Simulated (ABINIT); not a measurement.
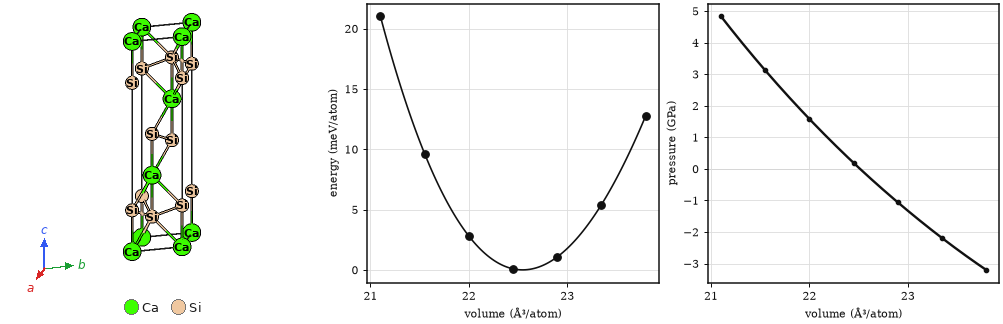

Plotted: energy and pressure against volume for CaSi₂, space group R-3m (No. 166). The conventional cell is drawn beside the plot.

Cell as given: a = 5.725 Å, b = 5.725 Å, c = 5.725 Å, α = 39.17°, β = 39.17°, γ = 39.17°; 3 atoms.

Method: plane-wave DFT, no spin polarisation; energies at scaled volumes of the given cell, shape and fractions fixed, counted from the fit's minimum, third-order Birch-Murnaghan fit (ABINIT 10.8.3). Level: PBE.

| setting | value |
| --- | --- |
| k mesh | 8×8×8 |
| occupations | Fermi–Dirac |
| smearing width | 0.05 eV |
| potentials | JTH PAW PBE v2.0 |
| wave cutoff | 517 eV |
| program settings | ecut fine grid 1034.03 eV |

How stiff is the solid, and where is its volume at rest?

A third-order Birch–Murnaghan fit gives V0 = 22.55 Å³/atom, B0 = 64.8 GPa and B′ = 4.2.

How does the pressure vary with volume?

It falls from 4.83 GPa at volume 21.10 Å³/atom to −3.20 GPa at 23.80 Å³/atom, and changes sign near 22.52 Å³/atom.

Keep in mind: pressures at fixed basis lie under the slope of the energies; shape and atomic fractions are frozen while scaling, which makes layered, chain and framework solids too stiff.

Cost: the PBE equation of state behind this (3 atoms in its input) took 9.9 min (wall time) on one thread of Arm Neoverse V1. Command: `abinit run.abi > log 2>&1`. The host was shared, so the time is rough.
